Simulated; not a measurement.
System InSb (space group I-4m2, No. 119); source of the atomic positions: the input geometry of an electronic-structure calculation (not necessarily at equilibrium).

```cif
data_structure
_symmetry_space_group_name_H-M 'P 1'
_symmetry_Int_Tables_number 1
_cell_length_a 5.8895
_cell_length_b 5.8895
_cell_length_c 3.2728
_cell_angle_alpha 90.000
_cell_angle_beta 90.000
_cell_angle_gamma 90.000
_cell_volume 113.52
loop_
_atom_site_label
_atom_site_type_symbol
_atom_site_fract_x
_atom_site_fract_y
_atom_site_fract_z
_atom_site_occupancy
In1 In 0.00000 0.50000 0.25000 1
Sb1 Sb 0.00000 0.00000 0.00000 1
In2 In 0.50000 0.00000 0.75000 1
Sb2 Sb 0.50000 0.50000 0.50000 1
```

Bonds are taken as In–Sb below 3.4 Å; no other contact counts. The graph is simplified in the usual way: terminal and isolated atoms are pruned, two-connected atoms become edges.

What net does this leave?

The result is a uninodal 4-connected, three-periodic net: In and Sb are 4-connected nodes. It is the dia net, known from diamond, zinc blende and cristobalite. It is a single net, without interpenetration.

```json
{"node": "In and Sb", "links": "4", "point symbol": "6⁶", "coordination sequence": "4 12 24 42"}
```

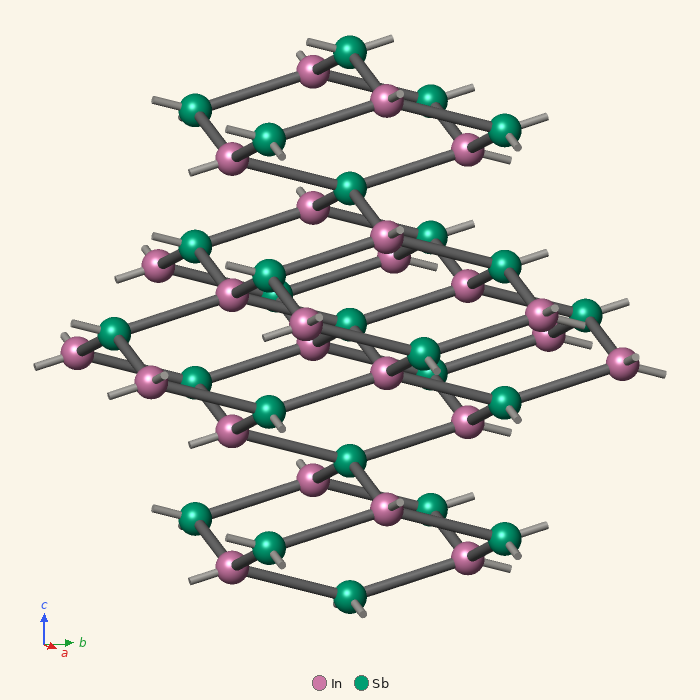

Nodes are coloured by element. Short stubs are edges that leave the cut-out.

Timing: the r2SCAN single point behind this (2 atoms in its input) was stopped at its time limit after 45 s of wall time on one thread (processor not recorded). Command: `dft run input.yaml --threads 1 --pin off --max-ram 1228MiB --backend cpu --events-out ev --progress --plain --runs-dir out`. The program was a development build.
